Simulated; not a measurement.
**Energy of MgO along a shift of atoms along one path**

System: MgO (Imm2, 2 atoms in the cell).
Method: DFT r2SCAN, scalar-relativistic, plane waves, PAW, no spin polarisation.

The 8 runs differ only in the geometry, by a shift of atoms along one path in a fixed cell. The shift s is measured from run 5: O2 moves along the Cartesian direction (0.71, 0.71, 0.00). The structure derives from an entry of the Crystallography Open Database.

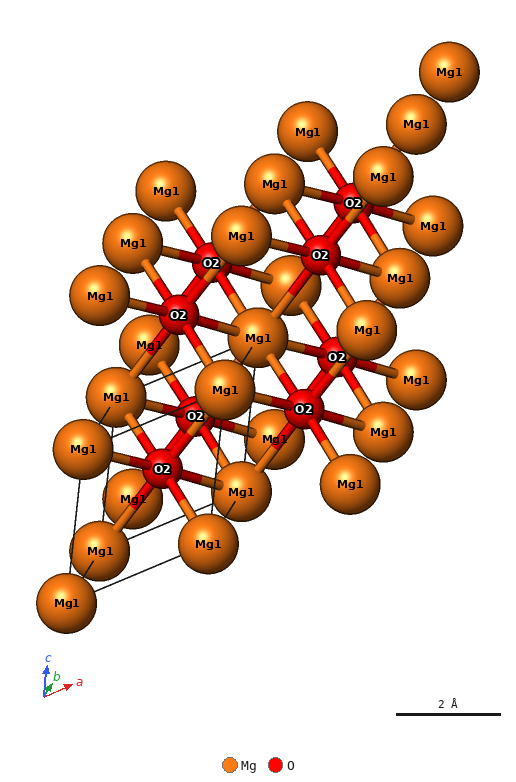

Figure 1. The structure of run 5 (ball-and-stick view of the cell of the calculation, repeated 2 × 2 × 2, seen slightly off an axis; atoms are numbered from 1 in the order of the input).

## Input of run 5
```yaml
crystal:
  lattice:
    - [0.0, 2.13515, 2.13515]
    - [2.13515, 0.0, 2.13515]
    - [2.13515, 2.13515, 0.0]
  atoms:
    - { symbol: Mg, position: [0.0, 0.0, 0.0] }
    - { symbol: O, position: [0.5, 0.5, 0.5124190358] }
basis:
  ecutwfc: 500
kpoints:
  mp_grid: { grid: [10, 10, 10] }
hamiltonian:
  xc: r2scan
scf:
  occupations: { method: gaussian, width: 0.05 }
output:
  forces: true
  stress: true
  eigenvalues: true
```

Command:
```bash
dft run input.yaml --threads 1 --pin off --max-ram 2560MiB --backend cpu --events-out ev --progress --plain --runs-dir out
```

Run 3 differs from it as follows:
```diff
-    - { symbol: O, position: [0.5, 0.5, 0.5124190358] }
+    - { symbol: O, position: [0.5, 0.5, 0.5041396786] }
```

## Results, with one run withheld

| run | shift s of O2 (Å) | free energy per atom, from the lowest run given (meV) | pressure (GPa) | gap on the mesh (eV) | force along the path (eV/Å) |
| --- | --- | --- | --- | --- | --- |
| 1 | −0.1375 | 10.57 | −6.22 | 5.22 | 0.454 |
| 2 | −0.0875 | 2.10 | −6.86 | 5.22 | 0.224 |
| 3 | −0.0250 | ? | ? | ? | ? |
| 4 | −0.0125 | 0.00 | −7.02 | 5.22 | −0.112 |
| 5 | 0.0000 | 0.87 | −6.95 | 5.22 | −0.168 |
| 6 | 0.0250 | 3.68 | −6.74 | 5.22 | −0.281 |
| 7 | 0.0375 | 5.62 | −6.59 | 5.22 | −0.338 |
| 8 | 0.0500 | 7.91 | −6.42 | 5.22 | −0.396 |

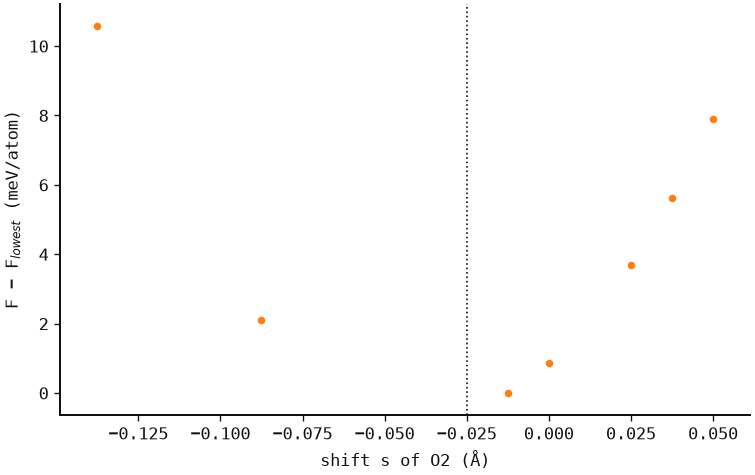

Figure 2. Free energy per atom of the runs given; the dotted line marks run 3.

Fit the runs given and predict run 3.

A cubic polynomial in the coordinate, fitted to the 7 runs given, misses them by at most 0.01 meV per atom. With x = s + 0.0179, it reads F = −0.27989 + 44.216 x + 1125.7 x² − 20.382 x³ (meV per atom). At run 3 it gives −0.54 meV per atom, and the run itself gives −0.52. The slope of the fit gives a force −dF/ds of −0.056 eV/Å along the path (summed over the atoms that move), and the printed forces give −0.056 eV/Å. The fit has its minimum at s = −0.0375 Å.

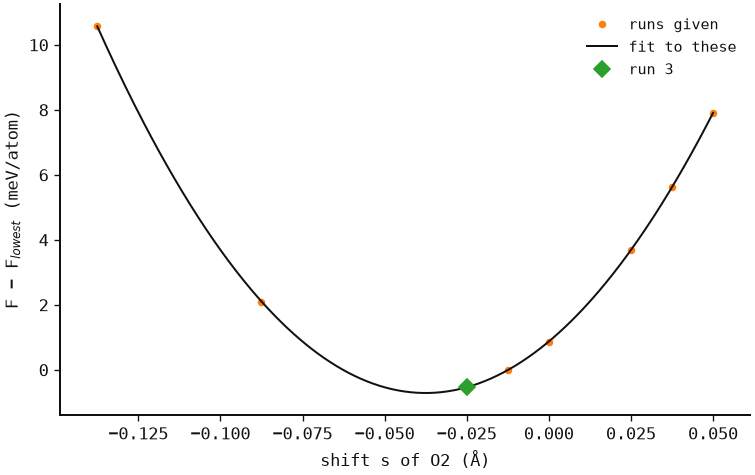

Figure 3. The fit and the withheld run.

## Output, shortened to warnings, some set-up lines, iterations and results (run 3)
```
Basis set: ecut = 500 eV, 531 PW (Γ), exchange–correlation on 96×96×96 points (64 copies of the dense FFT grid, shifted against one another)
Symmetry: 4 space group operations
k-points: 171 of 1000 (time reversal used)
Initial density: superposition of atomic densities (neutral atoms: chi_scale 0, normalization atom), corrected by the library's trained network
[...]
SCF iter   1: F=—  HF=-2498.236485 eV  |F-HF|=—  |Δ(HF+E_count)|=         —  Δρ=1.00e-2  dr2=1.22e-2  dr2_τ=6.47e-2  ethr=1.77e-3  ⟨swp⟩=5.7  Hψ=12204  notcnv=0
SCF iter   2: F=—  HF=-2498.314260 eV  |F-HF|=—  |Δ(HF+E_count)|=   7.78e-2  Δρ=4.86e-3  dr2=1.65e-3  dr2_τ=3.17e-4  ethr=7.63e-5  ⟨swp⟩=2.0  Hψ=5304  notcnv=0
SCF iter   3: F=—  HF=-2498.314334 eV  |F-HF|=—  |Δ(HF+E_count)|=   7.43e-5  Δρ=1.14e-3  dr2=1.98e-4  dr2_τ=2.61e-5  ethr=1.03e-5  ⟨swp⟩=2.8  Hψ=3580  notcnv=0
SCF iter   4: F=—  HF=-2498.314316 eV  |F-HF|=—  |Δ(HF+E_count)|=   1.80e-5  Δρ=5.05e-4  dr2=3.29e-5  dr2_τ=4.54e-6  ethr=1.24e-6  ⟨swp⟩=2.0  Hψ=2667  notcnv=0
SCF iter   5: F=—  HF=-2498.314306 eV  |F-HF|=—  |Δ(HF+E_count)|=   9.99e-6  Δρ=3.83e-5  dr2=1.01e-7  dr2_τ=3.49e-8  ethr=2.06e-7  ⟨swp⟩=2.0  Hψ=2547  notcnv=0
SCF iter   6: F=-2498.314306 eV  HF=-2498.314306 eV  |F-HF|=2.22e-10  |Δ(HF+E_count)|=   1.46e-7  Δρ=8.20e-6  dr2=2.97e-9  dr2_τ=1.16e-9  ethr=6.25e-10  ⟨swp⟩=5.2  Hψ=8974  …
SCF 1 converged in 6 iterations: F = -2498.314306 eV  dr2 = 2.97e-9
SCF converged after 6 iterations
Free energy (F): -2498.314306 eV
Harris-Foulkes:  -2498.314306 eV  (|F-HF|=2.22e-10)
Internal energy: -2498.314306 eV  (E = F + TS)
E sigma→0 (E₀):  -2498.314306 eV
Fermi energy:    9.836026 eV
--- Per-component energies (eV) ---
  E_band       = -320.805328
  E_kinetic    = 255.386363
  E_local      = -1630.863355  (includes V_loc(G=0)·N_el)
  E_nonlocal   = 142.456126
  E_hartree    = 565.439514
  E_xc         = -102.842984
  E_vxc        = -148.497205  (∫ρ·V_xc dr)
  E_paw        = -456.065125  (= ΣΔE_a)
  E_vpaw       = -79.831216  (= ΣTr[D̂ρ^β])
  E_aug_tail   = 0.001195  (compensation charges beyond the density's cutoff)
  E_vtau       = 9.664809  (kinetic-family band-sum trace: ∫τ·v_τ [+ j·A + Jᵃ·Aᵃ] dr)
  E_ewald      = -1271.767892
  E_core_change = -0.058149  (= ΣΔE_core)
  E_smearing   = -0.000000  (= −TS)
  E_closure    = 0.000000  (closes the sum)
  Σ components = -2498.314306   (vs F -2498.314306, Δ=0.00e0)
--- Forces (eV/Å), atoms counted from 1 ---
  atom   1  Mg     0.03949751     0.03949751     0.00000000
  atom   2  O     -0.03953091    -0.03953091     0.00000000
  max |Σ_I F_I| component: 3.34e-5 eV/Å
--- Stress (GPa, compression-positive) ---
       -7.047554      -0.002682       0.000000
       -0.002682      -7.047554       0.000000
       -0.000000       0.000000      -7.071401
  P = ⅓ Tr σ = -7.0555 GPa (-70.555 kbar)
```

Cost: 8 timed runs behind this (r2SCAN single point; inputs of 2 atoms) needed 14 to 15 s of wall time each (median 14 s), on one thread of Intel Xeon at 2.5 GHz (Skylake/Cascade Lake). The hosts were shared, so the times are rough. The program was a development build.
